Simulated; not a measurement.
C: geometry relaxation

System: C (C2/m, 8 atoms in the cell).
Method: DFT r2SCAN, scalar-relativistic, plane waves, PAW, no spin polarisation.

The structure derives from a Materials Project entry. It belongs to a series of runs on one base structure; here: shear of c along a, cell held, atoms relaxed: -3.0 %. Figures and captions count atoms from 1; the log counts them from 0 in places.

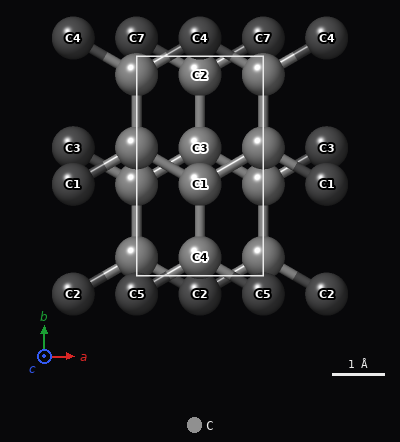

Figure 1. The starting structure (ball-and-stick view of the cell of the calculation, along the c axis; neighbours outside the cell are drawn fainter; atoms are numbered from 1 in the order of the input). Near neighbours in the crystal (not all of them lie inside the picture): C has 3 C at 1.42 Å.

The input
```yaml
crystal:
  lattice:
    - [2.4562483219, 0.0, 0.0]
    - [0.0, 4.2529223358, 0.0]
    - [-0.2134665995, 0.0, 7.1155533152]
  atoms:
    - { symbol: C, position: [0.5000081887, 0.416646102, 0.7500696345] }
    - { symbol: C, position: [0.4999918113, 0.916646102, 0.2499303655] }
    - { symbol: C, position: [0.4999918113, 0.583353898, 0.2499303655] }
    - { symbol: C, position: [0.5000081887, 0.083353898, 0.7500696345] }
    - { symbol: C, position: [8.1887e-06, 0.916646102, 0.7500696345] }
    - { symbol: C, position: [-8.1887e-06, 0.416646102, 0.2499303655] }
    - { symbol: C, position: [-8.1887e-06, 0.083353898, 0.2499303655] }
    - { symbol: C, position: [8.1887e-06, 0.583353898, 0.7500696345] }
basis:
  ecutwfc: 500
kpoints:
  mp_grid: { grid: [14, 8, 6] }
hamiltonian:
  xc: r2scan
scf:
  occupations: { method: gaussian, width: 0.1 }
output:
  forces: true
  stress: true
  eigenvalues: true
  write_density: true
  write_potential: true
  elf: true
  volumetric_format: npy
relax:
  adjacent_minimum: "off"
  f_tol: 0.008
  max_steps: 40
```

Launched with:
```bash
dft run input.yaml --threads 1 --pin off --max-ram 2560MiB --backend cpu --events-out ev --progress --plain --runs-dir out
```

What the program printed
```
Warning: output.stress: scf.convergence.dr2_threshold = 6.4e-8 eV (the default of a walk held to its f_tol) is looser than the 8e-10 eV advised for a printed stress (1e-10 eV for each atom of the cell: 8). What an SCF threshold leaves in a stress goes as its square root, and in the free energy as the threshold itself, and one threshold admits the most on a small cell: of the crystals measured, under no hybrid functional and no lock of the moments, on runs that ended without the residual-converged pass, on stresses that held no estimate of that error, the worst erred by over 100 MPa in a component at 1e-7 eV an atom and by under 5 at 1e-10. Every solve of this run answers to scf.convergence.dr2_threshold, and the tensor of one is reported: a single SCF on the reported geometry and on this run's grids (its basis.xc_grid and basis.ecutrho_ratio typed), with scf.convergence.dr2_threshold at 8e-10 eV or tighter, prints it and tightens no other solve. Else set scf.convergence.dr2_threshold to 8e-10 eV or tighter. The threshold is an SCF's pass mark: one that does not reach it within its budget of iterations ends unconverged, or closes short of it on a stop that the run arms, and scf.convergence.dr2_threshold's page says what that costs each kind of run
Engine: dft, x86_64-unknown-linux-gnu
Pseudopotentials: kind: paw
Pseudopotential: C, paw, valence charge 4, recommended cutoff 500 eV (meta_gga), C.paw
Functional definition: r2SCAN
  parameter k0 = 0.174
  parameter k1 = 0.065
  parameter a1 = 4.9479
  exchange = r2scan_x(k0 = k0, k1 = k1, a1 = a1)
  correlation = r2scan_c
Crystal: 8 atoms, lattice volume = 74.331 Å³
Basis set: ecut = 500 eV, 1885 PW (Γ), exchange–correlation on 72×128×216 points (64 copies of the dense FFT grid, shifted against one another)
Bands: 24, of which v1, the nominal top of the filled ones, is band 16 counted from 1 (15 counted from 0)
Symmetry: 8 space group operations
Space group: C2/m (ITA 12), of the structure as read, at distance tolerance 4.2e-5 Å
k-points: 220 of 672
Non-local potential: C, projectors of the file, l = 0: 2, l = 1: 2, l = 2: 1
PAW form: soft (Blöchl's): semilocal exchange-correlation on the pseudo side does not see the compensation charge
PAW frozen core: C, regenerated for the run's functional (the file was generated under x = pbe(κ = 0.804, μ = 0.2195149727645171), c = pbe(β = 0.06672455060314922))
PAW one-centre angular grid: C, 302 points (default); XC on 239 of its mesh's 2573 points in the sphere
Initial density: superposition of atomic densities (neutral atoms: chi_scale 0, normalization atom), corrected by the library's trained network
Initial wavefunctions: pseudopotential atomic-orbital guess
Functional: x = r2scan, c = r2scan; τ floored in thin density (d = 2e-4 eV/Å³)
SCF iter   1: F=—  HF=-2013.183463 eV  |F-HF|=—  |Δ(HF+E_count)|=         —  Δρ=7.39e-3  dr2=1.12e-2  dr2_τ=1.65e0  ethr=1.77e-3  ⟨swp⟩=5.7  Hψ=25639  notcnv=0  defer=73
preconditioner: auto → Kerker (q_TF=auto, 2.371 Å⁻¹)  [metal: Δε(μ)=0.037 eV  Ē_g=16.468 eV  σ=0.100 eV  W_gap=0.20  n_scr=14 (ndim 8)  ℏωp=24.4 eV  f_vac=0.048  D(μ)=0.20/eV (n_scr^D=0)]
SCF iter   2: F=—  HF=-2013.335529 eV  |F-HF|=—  |Δ(HF+E_count)|=   1.52e-1  Δρ=5.33e-3  dr2=6.22e-3  dr2_τ=2.82e-4  ethr=3.50e-5  ⟨swp⟩=2.6  Hψ=12102  notcnv=0  defer=687
SCF iter   3: F=—  HF=-2013.335647 eV  |F-HF|=—  |Δ(HF+E_count)|=   1.18e-4  Δρ=1.22e-3  dr2=4.00e-4  dr2_τ=2.01e-4  ethr=1.94e-5  ⟨swp⟩=2.5  Hψ=8363  notcnv=0  defer=687
SCF iter   4: F=—  HF=-2013.335658 eV  |F-HF|=—  |Δ(HF+E_count)|=   1.13e-5  Δρ=4.31e-4  dr2=5.27e-5  dr2_τ=3.03e-6  ethr=1.25e-6  ⟨swp⟩=2.2  Hψ=7841  notcnv=0  defer=687
iter 5 did not close the SCF: its close was put off for the readings that it lacked (scf_convergence_deferred on its scf_iter line)
SCF iter   5: F=-2013.335653 eV  HF=-2013.335653 eV  |F-HF|=9.96e-8  |Δ(HF+E_count)|=   5.09e-6  Δρ=3.81e-5  dr2=6.26e-7  dr2_τ=2.37e-8  ethr=1.65e-7  ⟨swp⟩=2.1  Hψ=8121  notcnv=0  defer=687
SCF iter   6: F=-2013.335653 eV  HF=-2013.335653 eV  |F-HF|=5.87e-9  |Δ(HF+E_count)|=   6.21e-8  Δρ=4.65e-6  dr2=1.34e-8  dr2_τ=1.27e-9  ethr=1.96e-9  ⟨swp⟩=12.8  Hψ=41421  notcnv=0
SCF 1 converged in 6 iterations: F = -2013.335653 eV  dr2 = 1.34e-8
  greatest PAW one-centre occupation: 0.687 electrons in one spin orbital (limit 2), on the C atom at site 7 (counted from 0), in its partial waves of l = 0
relax step   1: F+E_penalty+E_count = -2013.33565286 eV  Δ(F+E_penalty+E_count) = +0.000e0 eV  max|allowed force component| = 4.243e-3 eV/Å  Δτ_max = 0.0000 Å  (6 SCF iters, dr2 threshold 1.60e-6 eV, accepted)
Initial density: handed on by an earlier stage of this run
Initial wavefunctions: those handed on with the density
iter 1 solved again at ethr=4.20e-11 eV; its pass at ethr=3.10e-3 eV (dr2=1.34e-8 eV) is discarded
SCF iter   1: F=—  HF=-2013.335653 eV  |F-HF|=—  |Δ(HF+E_count)|=         —  Δρ=4.65e-6  dr2=1.34e-8  dr2_τ=1.27e-9  ethr=4.20e-11  ⟨swp⟩=1.0  Hψ=15849  notcnv=0
preconditioner: auto → Kerker (q_TF=auto, 2.371 Å⁻¹)  [metal: Δε(μ)=0.038 eV  Ē_g=16.483 eV  σ=0.100 eV  W_gap=0.20  n_scr=14 (ndim 8)  ℏωp=24.4 eV  f_vac=0.043  D(μ)=0.20/eV (n_scr^D=0)]
SCF iter   2: F=-2013.335653 eV  HF=-2013.335653 eV  |F-HF|=2.53e-9  |Δ(HF+E_count)|=   4.60e-9  Δρ=2.99e-6  dr2=6.11e-9  dr2_τ=3.47e-10  ethr=4.20e-11  ⟨swp⟩=7.0  Hψ=26080  notcnv=0
SCF 2 converged in 2 iterations: F = -2013.335653 eV  dr2 = 6.11e-9
relax step   2: F+E_penalty+E_count = -2013.33565286 eV  Δ(F+E_penalty+E_count) = -1.263e-9 eV  max|allowed force component| = 4.243e-3 eV/Å  Δτ_max = 0.0000 Å  (2 SCF iters, accepted)
iter 1 solved again at ethr=1.91e-11 eV; its pass at ethr=3.10e-3 eV (dr2=6.11e-9 eV) is discarded
SCF iter   1: F=—  HF=-2013.335653 eV  |F-HF|=—  |Δ(HF+E_count)|=         —  Δρ=2.99e-6  dr2=6.11e-9  dr2_τ=3.47e-10  ethr=1.91e-11  ⟨swp⟩=1.0  Hψ=18989  notcnv=0
preconditioner: auto → Kerker (q_TF=auto, 2.371 Å⁻¹)  [metal: Δε(μ)=0.038 eV  Ē_g=16.482 eV  σ=0.100 eV  W_gap=0.20  n_scr=14 (ndim 8)  ℏωp=24.4 eV  f_vac=0.043  D(μ)=0.20/eV (n_scr^D=0)]
SCF iter   2: F=-2013.335653 eV  HF=-2013.335653 eV  |F-HF|=1.05e-9  |Δ(HF+E_count)|=   2.02e-9  Δρ=1.95e-6  dr2=2.90e-9  dr2_τ=1.37e-10  ethr=1.91e-11  ⟨swp⟩=7.0  Hψ=25387  notcnv=0
SCF 3 converged in 2 iterations: F = -2013.335653 eV  dr2 = 2.90e-9
```

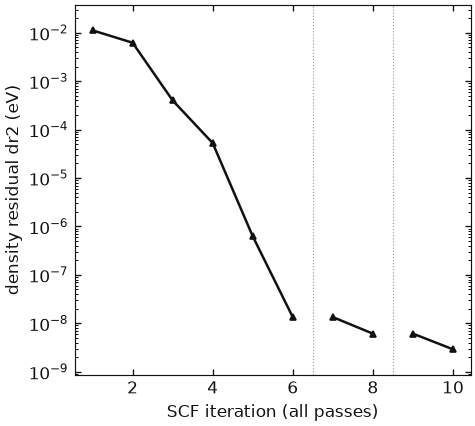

Figure 2. Convergence of the self-consistent field: density residual dr2 against the SCF iteration. Dotted lines part the SCF passes that the log prints in full.

```
SCF converged after 2 iterations
Free energy (F): -2013.335653 eV
Harris-Foulkes:  -2013.335653 eV  (|F-HF|=1.05e-9)
Internal energy: -2013.334656 eV  (E = F + TS)
E sigma→0 (E₀):  -2013.335154 eV
Entropy (-TS):   -0.000997 eV (-0.125 meV/atom)
Fermi energy:    6.306015 eV
--- Per-component energies (eV) ---
  E_band       = -108.103678
  E_kinetic    = 726.959894
  E_local      = -1348.910719  (includes V_loc(G=0)·N_el)
  E_nonlocal   = 215.605872
  E_hartree    = 423.092294
  E_xc         = -377.707328
  E_vxc        = -523.235979  (∫ρ·V_xc dr)
  E_paw        = -807.034107  (= ΣΔE_a)
  E_vpaw       = -54.033438  (= ΣTr[D̂ρ^β])
  E_aug_tail   = 0.000042  (compensation charges beyond the density's cutoff)
  E_vtau       = 29.327678  (kinetic-family band-sum trace: ∫τ·v_τ [+ j·A + Jᵃ·Aᵃ] dr)
  E_ewald      = -845.142413
  E_core_change = -0.198190  (= ΣΔE_core)
  E_smearing   = -0.000997  (= −TS)
  E_closure    = -0.000000  (closes the sum)
  Σ components = -2013.335653   (vs F -2013.335653, Δ=0.00e0)
--- Forces (eV/Å), atoms counted from 1 ---
  atom   1  C     -0.00001511    -0.00424222    -0.00019219
  atom   2  C      0.00001511    -0.00424222     0.00019219
  atom   3  C      0.00001511     0.00424222     0.00019219
  atom   4  C     -0.00001511     0.00424222    -0.00019219
  atom   5  C     -0.00001511    -0.00424222    -0.00019219
  atom   6  C      0.00001511    -0.00424222     0.00019219
  atom   7  C      0.00001511     0.00424222     0.00019219
  atom   8  C     -0.00001511     0.00424222    -0.00019219
  max |Σ_I F_I| component: 2.78e-17 eV/Å
--- Stress (GPa, compression-positive) ---
        0.118918       0.000000       0.139344
        0.000000      -0.141993       0.000000
        0.139344       0.000000       0.088609
  P = ⅓ Tr σ = 0.0218 GPa (0.218 kbar)
--- Band table (eV; the first three rows and the last of 220) ---
  k-point 0: bands = ["-14.5499", "-14.3648", "-8.9979", "-8.8612", "-7.7584", "-7.6515", "-2.4380", "-0.9530", "-0.4701", "-0.4396", "3.1470", "3.1494", "3.1563", "3.1665", "3.3611", "4.4267", "7.5786", "8.8486", "10.3154", "14.0271", "14.2836", "15.1203", "15.1544", "15.1762"]
  k-point 1: bands = ["-14.5380", "-14.3777", "-8.9890", "-8.8706", "-7.7514", "-7.6588", "-2.3522", "-1.0709", "-0.4681", "-0.4417", "3.1483", "3.1498", "3.1558", "3.1652", "3.4255", "4.3468", "7.6519", "8.7479", "10.6066", "14.0436", "14.2659", "15.1244", "15.1558", "15.1747"]
  k-point 2: bands = ["-14.5050", "-14.4125", "-8.9645", "-8.8961", "-7.7321", "-7.6786", "-2.1101", "-1.3755", "-0.4625", "-0.4473", "3.1511", "3.1519", "3.1546", "3.1616", "3.6058", "4.1359", "7.8588", "8.4873", "11.4255", "14.0668", "14.0893", "14.2179", "15.1357", "15.1597"]
  k-point 219: bands = ["-8.9464", "-8.9464", "-8.9278", "-8.9278", "-7.7099", "-7.7099", "-7.6946", "-7.6946", "-0.4532", "-0.4532", "-0.4490", "-0.4490", "3.7833", "3.7833", "3.9274", "3.9274", "8.0719", "8.0719", "8.2616", "8.2616", "14.1464", "14.1464", "14.1824", "14.1824"]
--- Relaxed structure (2 steps of the walk, 2 accepted, 0 SCFs on fresh bases) ---
  F+E_penalty+E_count = -2013.33565286 eV   max|allowed force component| = 4.243e-3 eV/Å
  atoms:
    - { symbol: C, position: [0.5000081887, 0.4166461020000001, 0.7500696344999999] }
    - { symbol: C, position: [0.4999918113, 0.916646102, 0.24993036549999997] }
    - { symbol: C, position: [0.4999918113, 0.583353898, 0.24993036549999997] }
    - { symbol: C, position: [0.5000081887, 0.083353898, 0.7500696344999999] }
    - { symbol: C, position: [8.18869999999472e-6, 0.916646102, 0.7500696344999999] }
    - { symbol: C, position: [-8.188699999998189e-6, 0.4166461020000001, 0.24993036549999997] }
    - { symbol: C, position: [-8.188699999998189e-6, 0.083353898, 0.24993036549999997] }
    - { symbol: C, position: [8.18869999999472e-6, 0.583353898, 0.7500696344999999] }
```

Trajectory as extended XYZ (Å, eV, eV/Å), 2 frames, from step=1 to step=2
```
8
Lattice="2.4562 0.0000 0.0000 0.0000 4.2529 0.0000 -0.2135 0.0000 7.1156" Properties=species:S:1:pos:R:3:forces:R:3 step=1 energy=-2013.33565
C     1.0680    1.7720    5.3372    0.0000  -0.0042  -0.0002
C     1.1748    3.8984    1.7784    0.0000  -0.0042   0.0002
C     1.1748    2.4810    1.7784    0.0000   0.0042   0.0002
C     1.0680    0.3545    5.3372    0.0000   0.0042  -0.0002
C    -0.1601    3.8984    5.3372    0.0000  -0.0042  -0.0002
C    -0.0534    1.7720    1.7784    0.0000  -0.0042   0.0002
C    -0.0534    0.3545    1.7784    0.0000   0.0042   0.0002
C    -0.1601    2.4810    5.3372    0.0000   0.0042  -0.0002
8
Lattice="2.4562 0.0000 0.0000 0.0000 4.2529 0.0000 -0.2135 0.0000 7.1156" Properties=species:S:1:pos:R:3:forces:R:3 step=2 energy=-2013.33565
C     1.0680    1.7720    5.3372    0.0000  -0.0042  -0.0002
C     1.1748    3.8984    1.7784    0.0000  -0.0042   0.0002
C     1.1748    2.4810    1.7784    0.0000   0.0042   0.0002
C     1.0680    0.3545    5.3372    0.0000   0.0042  -0.0002
C    -0.1601    3.8984    5.3372    0.0000  -0.0042  -0.0002
C    -0.0534    1.7720    1.7784    0.0000  -0.0042   0.0002
C    -0.0534    0.3545    1.7784    0.0000   0.0042   0.0002
C    -0.1601    2.4810    5.3372    0.0000   0.0042  -0.0002
```

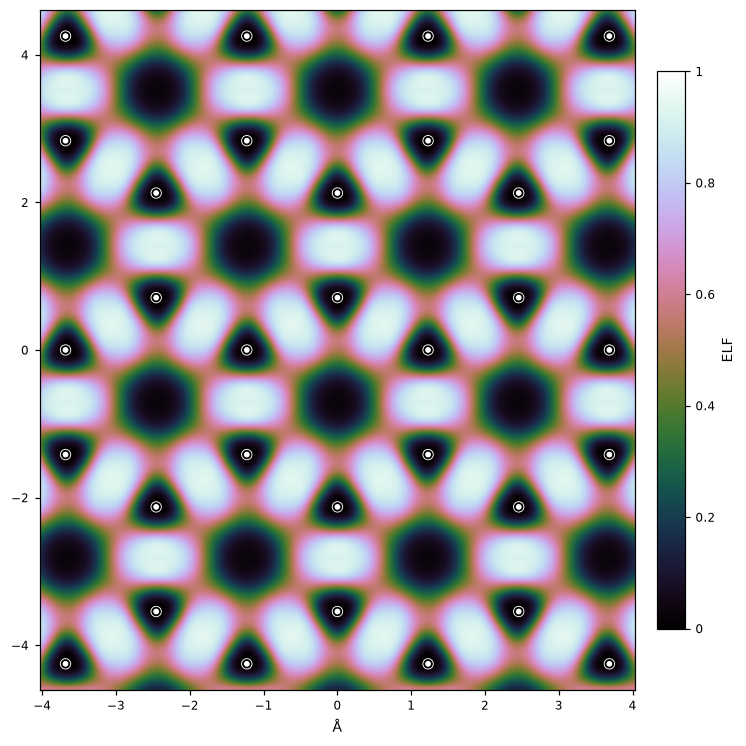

Figure 3. ELF on the (001) plane of the calculation cell. Circles mark the nuclei in the plane (C). The fields are those of the smooth PAW valence density.

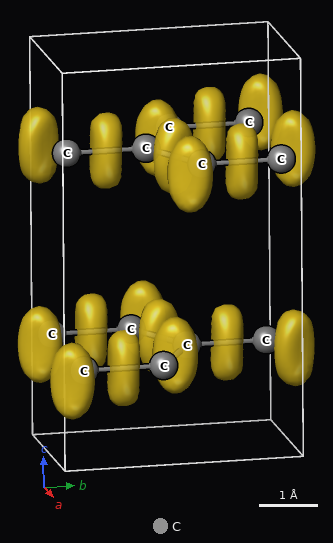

Figure 4. Isosurface of the ELF at 0.8 (yellow), seen slightly off an axis. Core shells and regions of very low density are left out. Sticks mark near contacts. The outline is the calculation cell. Values along the shortest contacts: C–C (1.42 Å): the ELF peaks at about 0.95 between the atoms (localised, shared-pair bonding).

Results in brief

```json
{"quantity": "outcome", "value": "converged"}
{"quantity": "space group (tolerance 0.01 Å)", "value": "C2/m (12)"}
{"quantity": "electrons treated", "value": "32"}
{"quantity": "free energy", "value": "−2013.3357 eV"}
{"quantity": "Fermi energy", "value": "6.306 eV"}
{"quantity": "gap on the k-point mesh", "value": "none (metallic)"}
{"quantity": "pressure", "value": "0.02 GPa"}
{"quantity": "final volume", "value": "74.33 Å³"}
{"quantity": "largest force (length of the vector) at the end", "value": "0.004 eV/Å"}
{"quantity": "final cell", "value": "a = 2.456 Å, b = 4.253 Å, c = 7.119 Å, α = 90.00°, β = 91.72°, γ = 90.00°"}
{"quantity": "hardware", "value": "1 thread of Intel Xeon @ 2.90GHz (Ice Lake), 192 GiB of memory available, shared host"}
{"quantity": "wall time", "value": "92 s"}
{"quantity": "peak memory", "value": "0.96 GiB"}
```

Notes

Warnings of the run: the SCF threshold is looser than advised for the printed stress.
